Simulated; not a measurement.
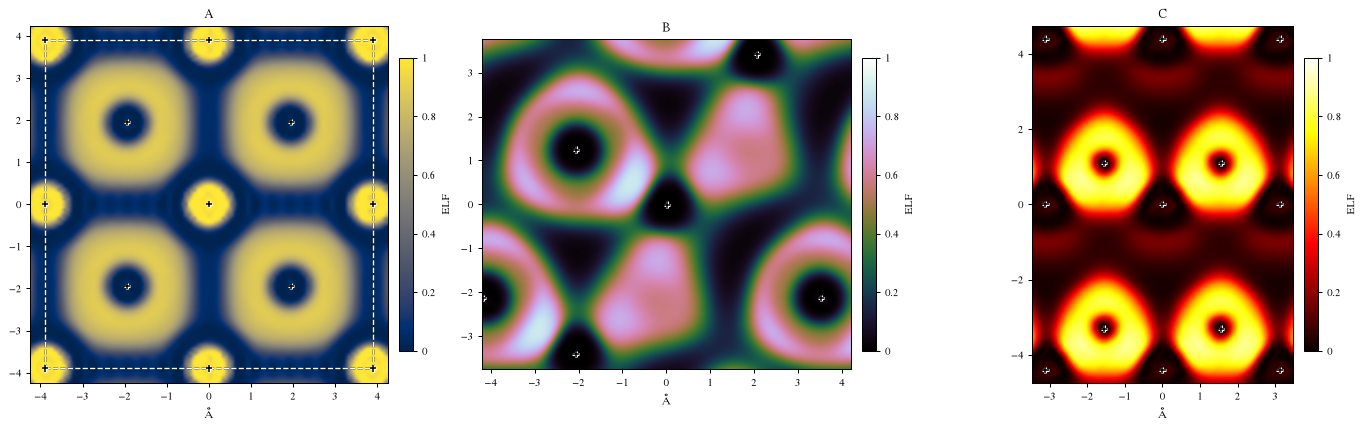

The electron localisation function of 3 systems, each on a plane through atoms (crosses mark nuclei in the plane).

Theory: DFT PBE, scalar-relativistic, plane waves, PAW.

System 1: Li8Br7 (cell charge +1, with a compensating background) (cell with a defect), the (110) plane of the calculation cell. 

```
Li Br
1.0
     0.00000    5.51055   -5.51055
     5.51055    5.51055    0.00000
     5.51055    0.00000   -5.51055
Li Br
8 7
Direct
  0.98160 0.98160 0.51840
  0.98160 0.51840 0.51840
  0.51840 0.98160 0.51840
  0.50000 0.50000 0.50000
  0.00000 0.00000 0.00000
  0.98160 0.51840 0.98160
  0.51840 0.98160 0.98160
  0.51840 0.51840 0.98160
  0.25000 0.75000 0.25000
  0.75000 0.75000 0.25000
  0.75000 0.25000 0.25000
  0.25000 0.75000 0.75000
  0.25000 0.25000 0.75000
  0.75000 0.75000 0.75000
  0.75000 0.25000 0.75000
```

System 2: AlN, the (11̄0) plane of the calculation cell. Space group F-43m; a structure from a database of computed crystals, not necessarily the ambient phase.

```
CELL_PARAMETERS angstrom
0.00000 4.40317 -4.40317
4.40317 4.40317 0.00000
4.40317 0.00000 -4.40317
ATOMIC_POSITIONS crystal
Al 0.00000 0.00000 0.50000
Al 0.00000 0.50000 0.50000
Al 0.50000 0.00000 0.50000
Al 0.50000 0.50000 0.50000
Al 0.00000 0.00000 0.00000
Al 0.00000 0.50000 0.00000
Al 0.50000 0.00000 0.00000
Al 0.50000 0.50000 0.00000
N 0.12500 0.12500 0.12500
N 0.12500 0.62500 0.12500
N 0.62500 0.12500 0.12500
N 0.62500 0.62500 0.12500
N 0.12500 0.12500 0.62500
N 0.12500 0.62500 0.62500
N 0.62500 0.12500 0.62500
N 0.62500 0.62500 0.62500
```

System 3: Be7Te8 (cell charge −2, with a compensating background) (cell with a defect), the (001) plane of the calculation cell. 

```xyz
15
Lattice="1.9952 -3.4558 -6.5857 1.9952 -3.4558 6.5857 -7.9808 0.0000 0.0000" Properties=species:S:1:pos:R:3 pbc="T T T"
Be   -0.0882   -2.3548    3.2372
Be   -3.9156   -2.3525    3.2152
Be   -3.9951   -2.2147   -3.3705
Be   -1.9423   -1.1987    0.0862
Be   -0.0141   -4.5385    0.0862
Be   -6.0292   -1.1771    0.0374
Be   -3.9699   -4.5959    0.0221
Te    1.9839   -5.7662   -0.8311
Te    0.0075   -2.2995   -0.8451
Te   -1.9770   -5.7675   -0.8467
Te   -3.9881   -2.2842   -0.8467
Te   -0.0087   -4.5435   -4.0899
Te    0.0513   -4.6474    2.4958
Te   -3.9925   -4.6090   -4.0904
Te   -4.0451   -4.6393    2.4432
```

### Which map belongs to which system?

Panel A is system 1, Li8Br7: the plane holds Li and Br. Li–Br (2.76 Å): the ELF is about 0.75 at the midpoint (a closed-shell, largely ionic contact). Panel B is system 3, Be7Te8: the plane holds Be and Te. Be–Te (2.42 Å): the ELF peaks at about 0.90 between the atoms: localised, covalent bonding. Panel C is system 2, AlN: the plane holds Al and N. Al–N (1.91 Å): the ELF peaks at about 0.90 in the valence shell of N, 0.8 Å from its nucleus, and is about 0.85 at the midpoint.

Wall times: PBE single point (16 atoms), 3.3 s on 4 threads of Arm Neoverse V1; PBE relaxation (2 runs, 15 atoms), 9.8 s to 2 min each on 4 threads of Arm Neoverse V2. Launch command of the longest: `dft run input.yaml --threads 4 --pin off --max-ram 9216MiB --backend cpu --events-out ev --progress --plain --runs-dir out`. This isn't a like-for-like benchmark. The hosts were shared with other jobs. The program was a development build.
